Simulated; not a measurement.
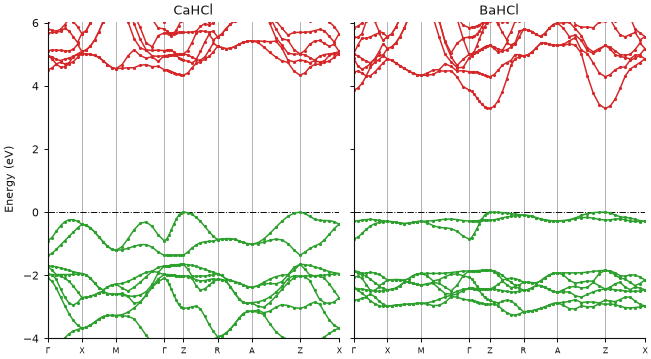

Band structures of two compounds with space group P4/nmm and 6 atoms in the cell that differ in one element, each in its own cell. Zero is the valence-band top, or the Fermi level for a metal. DFT, PBE, all-electron LAPW, scalar-relativistic, no spin polarisation.

### What does putting Ba in place of Ca do to the gap?

Gaps along the path: CaHCl 4.34 eV (direct), at 17.0 Å³ per atom; BaHCl 3.28 eV (direct), at 23.3 Å³ per atom. Going from Ca to the heavier Ba narrows the gap by 1.06 eV.

CaHCl: the atoms aren't at rest in this cell (largest force 1.1 eV/Å), so the relaxed material can differ. BaHCl: the atoms aren't at rest in this cell (largest force 0.4 eV/Å), so the relaxed material can differ.

Timing: of two timed runs behind this (inputs of 6 atoms), the shorter took 15 s of wall time and the longer 17 s, on 2 threads (processor not recorded). The program was a development build.
